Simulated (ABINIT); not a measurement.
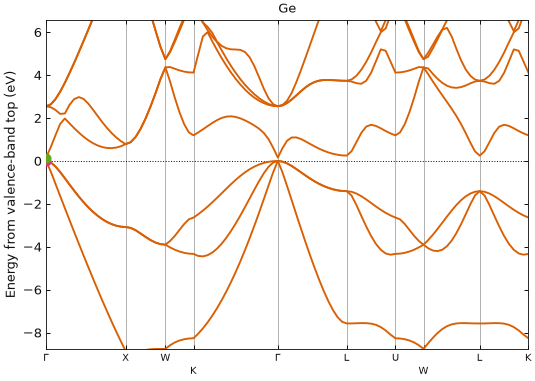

Band structure of diamond-type Ge, space group Fd-3m (No. 227), 2 atoms in the primitive cell (cubic a = 5.658 Å). Computed with ABINIT 10.8.3 (patched build): revPBE, PseudoDojo NC SR PBE v0.4.1 standard, no spin polarisation, no spin-orbit coupling, 8×8×8 k mesh, 1061 eV cutoff. Energies are counted from the top of the valence band. The path runs straight from each named point to the next.

The bands leave a gap. The gap along this path is 0.16 eV and direct: both edges lie at Γ. At L the lowest conduction band lies only 0.09 eV higher. Three bands meet at the valence-band top at Γ: it is triply degenerate (spin aside). The top valence band spans 3.9 eV and the lowest conduction band 4.2 eV. The direct gaps are 0.16 eV at Γ, 3.83 eV at U and 1.66 eV at L.

The potentials were made for another functional. Spin-orbit coupling is left out, which matters for Ge. Measured Ge has an indirect gap, with the conduction bottom at L. LDA, GGA and most meta-GGA functionals understate gaps. The cell is at 5 GPa in this functional.

Timing: the revPBE band structure behind this (2 atoms in its input) took 3.5 min of wall time on one thread of Arm Neoverse V1. Launch command: `abinit run.abi > log 2>&1`. The host was shared with other jobs, which can slow a run.
